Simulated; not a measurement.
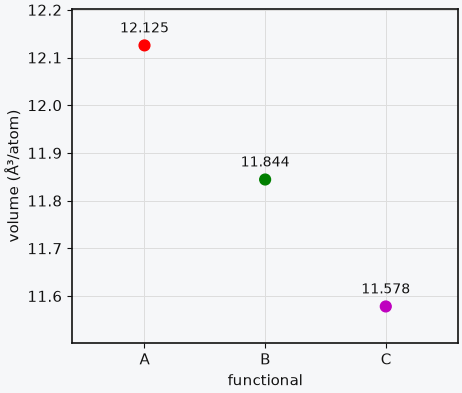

Plotted: volume by functional for ZrN, space group Fm-3m (No. 225). The labels are replaced by letters. In alphabetical order the cases are: LDA; PBE; PBE+D3(BJ).

The cell holds 2 atoms.

Method: volume and cell lengths of one structure relaxed by several density functionals; plane waves with PAW datasets, Γ-centred k mesh. All runs: no spin polarisation.

occupations Gaussian; smearing width 0.1 eV.

The space group named is that of the starting cell.

Which letter stands for which functional?

A: PBE (12.1 Å³/atom); B: PBE+D3(BJ) (11.8 Å³/atom); C: LDA (11.6 Å³/atom).

Caveats: no spin polarisation, a magnetic state may lie lower.

Time and hardware: 3 of the runs behind this took 14 to 25 s of wall time each, on one thread of Arm Neoverse V1 or Intel Xeon Platinum 8259CL (Skylake/Cascade Lake). Shared hosts; development build.
